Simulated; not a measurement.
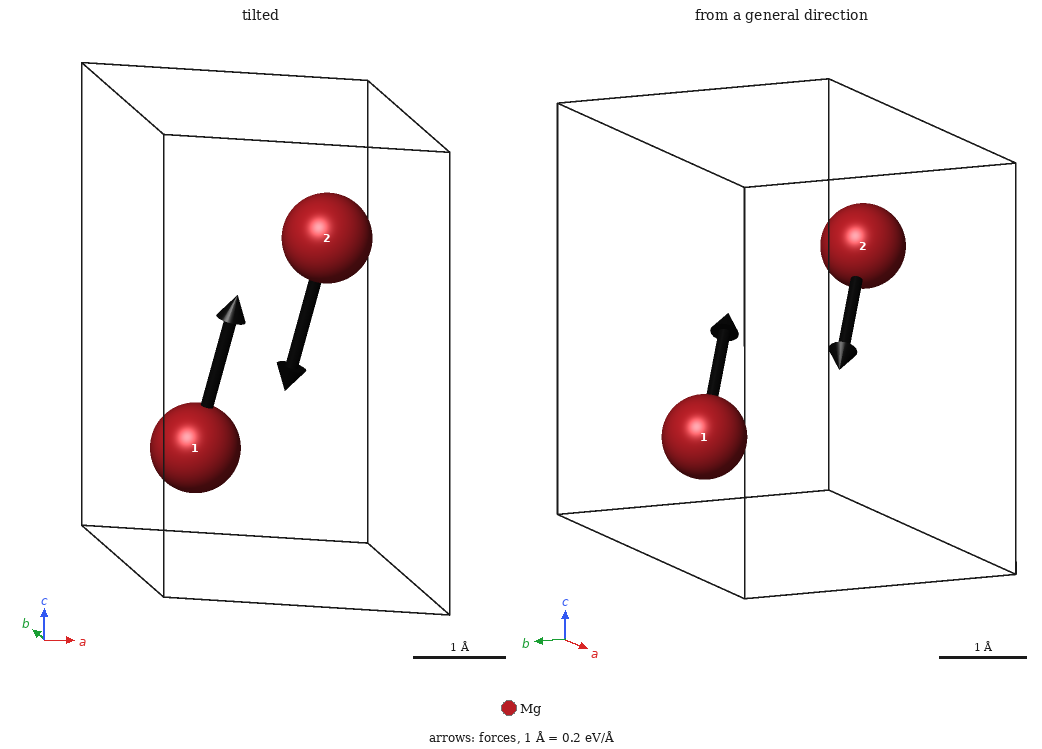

The image is a spheres-only drawing of a crystal, viewed slightly off an axis and from a general direction. One simulation cell is framed, with atoms on its boundary repeated. The arrows are the computed forces on the atoms.

System: Mg. Results below were computed with DFT PBEsol, scalar-relativistic, plane waves, PAW; the settings were wavefunction cutoff 420 eV, Brillouin-zone sampling on an 18×18×10 mesh, Gaussian smearing of 0.15 eV, no spin polarisation.

Is this an equilibrium geometry?

No. The atoms still feel forces of up to about 0.27 eV/Å, far above a usual threshold of 0.01 to 0.03 eV/Å.

Which atom feels the largest force?

Mg1 and Mg2, about 0.27 eV/Å.

It goes back to a structure as deposited in the Crystallography Open Database. The cell was then strained or its atoms displaced on purpose. It was run through an electronic-structure code as a DFT input.

The PBEsol single point behind this (2 atoms in its input) took 60 s of wall time on one thread of Arm Neoverse V1, with a peak memory of 1 GiB. The host was shared, so the time is rough. The program was a development build.
